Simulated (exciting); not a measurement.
## Ru: 7 runs along one coordinate

System: Ru (1 atom in the cell).
Method: Kohn-Sham DFT of a periodic cell, PBE, all-electron LAPW+lo, shipped species files, no spin polarisation (exciting sodium).

The 7 runs differ only in the geometry, by an even scaling of the cell at fixed fractional positions. The structure derives from an entry of the Crystallography Open Database.

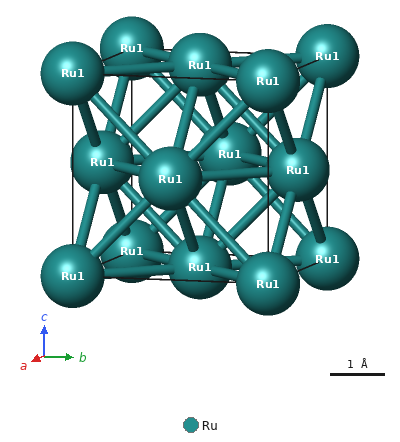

Figure 1. The structure of run 4 (ball-and-stick view of the cell 4 times as large as that of the calculation, set on its symmetry axes, seen slightly off an axis; atoms are numbered from 1 in the order of the input).

**Input of run 4**
```
<input>
  <title>Ru</title>
  <structure speciespath="./" tshift="false">
    <crystal scale="1">
      <basevect>0.000000000000 3.618825528658 3.618825528658</basevect>
      <basevect>3.618825528658 0.000000000000 3.618825528658</basevect>
      <basevect>3.618825528658 3.618825528658 0.000000000000</basevect>
    </crystal>
    <species speciesfile="Ru.xml" rmt="2.29">
      <atom coord="0.000000000000 0.000000000000 0.000000000000"/>
    </species>
  </structure>
  <groundstate do="fromscratch" ngridk="12 12 12" rgkmax="8" gmaxvr="14" lmaxapw="10" lmaxmat="10" lmaxvr="8" xctype="GGA_PBE" stype="Fermi Dirac" swidth="0.00183747" nempty="12" ValenceRelativity="iora*" epsengy="1e-06" epspot="1e-06" maxscl="80" tforce="true" outputlevel="normal"/>
</input>
```

Command:
```bash
OMP_NUM_THREADS=1 exciting_smp
```

Lattice vectors (Å) and fractional positions of run 4:
```
   0.000000    1.915000    1.915000
   1.915000    0.000000    1.915000
   1.915000    1.915000    0.000000
Ru  0.000000  0.000000  0.000000
```

Run 2 has the same physical settings and fractional positions; its lattice vectors (Å) are:
```
   0.000000    1.889118    1.889118
   1.889118    0.000000    1.889118
   1.889118    1.889118    0.000000
```

**Results, with one run withheld**

| run | volume per atom (Å³) | free energy per atom, from the lowest run given (meV) |
| --- | --- | --- |
| 1 | 13.203 | 27.79 |
| 2 | 13.484 | ? |
| 3 | 13.765 | 0.00 |
| 4 | 14.045 | 3.02 |
| 5 | 14.326 | 16.91 |
| 6 | 14.607 | 38.98 |
| 7 | 14.888 | 69.82 |

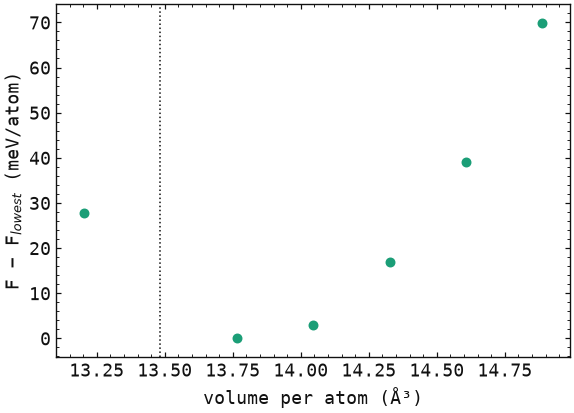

Figure 2. Free energy per atom of the runs given; the dotted line marks run 2.

Fit the runs given and predict run 2.

A cubic polynomial in V^(−2/3) (the Birch–Murnaghan form), fitted to the 6 runs given, misses them by at most 0.26 meV per atom. With x = V^(−2/3) − 0.17117 Å⁻², it reads F = 5.9182 − 4935.7 x + 9.8382e+05 x² + 1.4324e+05 x³ (meV per atom). At run 2 it gives 7.68 meV per atom, and the run itself gives 7.07. The fit has its minimum at 13.816 Å³ per atom, where V d²F/dV² gives 306 GPa: the bulk modulus at this level, since symmetry fixes the shape and the positions.

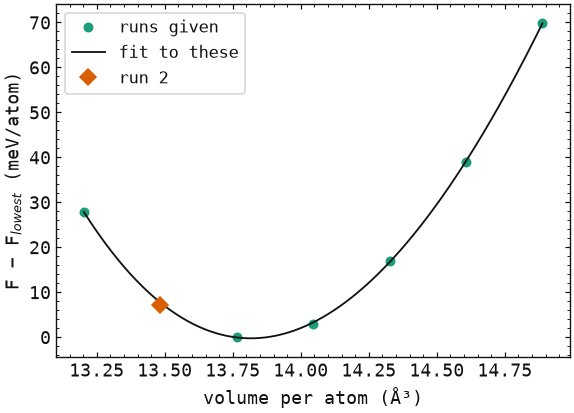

Figure 3. The fit and the withheld run.

**Some lines of the output (run 2)**
```
[...]
 Absolute change in total energy   (target) :  0.125699E-03  ( 0.100000E-05)
 Total energy                               :     -4531.85316903
 Fermi energy                               :         0.49440704
 DOS at Fermi energy (states/Ha/cell)       :        20.04464301
 Absolute change in total energy   (target) :  0.299180E-04  ( 0.100000E-05)
 Total energy                               :     -4531.85316368
 Fermi energy                               :         0.49440705
 DOS at Fermi energy (states/Ha/cell)       :        20.04464374
 Absolute change in total energy   (target) :  0.534340E-05  ( 0.100000E-05)
 Total energy                               :     -4531.85316332
 DOS at Fermi energy (states/Ha/cell)       :        20.04464381
 Absolute change in total energy   (target) :  0.364334E-06  ( 0.100000E-05)
 Total energy                               :     -4531.85316335
 Absolute change in total energy   (target) :  0.331465E-07  ( 0.100000E-05)
```

Wall times: PBE single point, 38 s; PBE equation of state (6 runs), 37 to 40 s each. They ran on one thread of AMD EPYC 7571. This isn't a like-for-like benchmark. The hosts were shared with other jobs.
